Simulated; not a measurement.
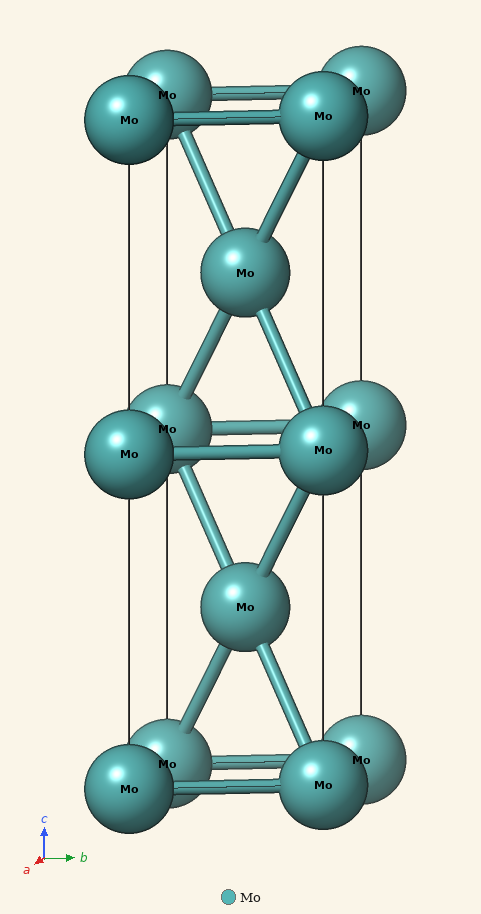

Drawn in the ball-and-stick manner and seen slightly off an axis. One unit cell is framed, with atoms on its boundary repeated.

The cell is given by a = 2.698 Å, b = 2.704 Å, c = 9.291 Å, α = 90.00°, β = 90.00°, γ = 110.03°.

> How many atoms does the box hold, once sharing is allowed for?

4 (molybdenum), counting shared atoms by their share.

> Does the bonding give isolated units, chains, sheets or a framework?

The bonds build a three-dimensional framework.

> Name the symmetric structure of which this is a distorted version.

Strictly the space group is Fmmm (No. 69, within 0.01 Å). It is a distorted form of a body-centred cubic structure, space group Im-3m (No. 229) within 0.25 Å: body-centred cubic (W type).

The model was built from a structure as deposited in the Crystallography Open Database. It was relaxed with DFT PBE, scalar-relativistic, plane waves, PAW under a constraint or pressure on the cell, so some stress remains.

Run time: the PBE cell relaxation behind this (4 atoms in its input) took 25 s of wall time on 4 threads of Intel Xeon Platinum 8488C (Sapphire Rapids), with a peak memory of 0.81 GiB. The host was shared, so the time is rough. The program was a development build.
